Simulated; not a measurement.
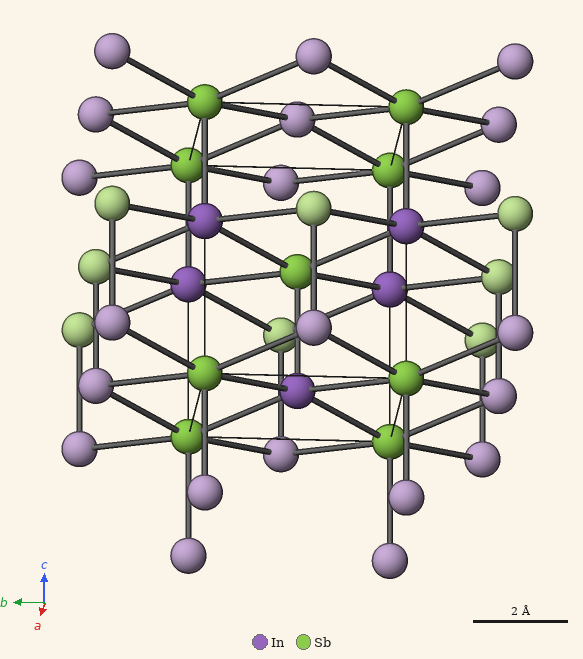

Structure drawing (ball-and-stick), viewed from a general direction. The lines enclose the conventional unit cell; boundary atoms appear with their images. Atoms of adjacent cells appear where they bond to atoms in the box, in fainter colours. Cell: a = 4.307 Å, b = 4.307 Å, c = 6.091 Å, α = 90.00°, β = 90.00°, γ = 90.00°.

- Chemical formula InSb.
- Space group I4mm (No. 107), lattice body-centred tetragonal.
- In the cell are 2 In, 2 Sb, which makes 2 formula units.
- The sticks give these coordination numbers: In 5 and Sb 5.

The cell started as a structure listed in the Materials Project. The cell was then strained or its atoms displaced on purpose. The program was used for an electronic-structure calculation on it.

At this level of theory the cell isn't at rest (force components up to 1.4 eV/Å), so its distances can differ from those at equilibrium, the more so the softer the solid.

Cost: the r2SCAN single point behind this (2 atoms in its input) took 92 s on one thread of Arm Neoverse V2, with a peak memory of 0.95 GiB. The host was shared, and the program was a development build.
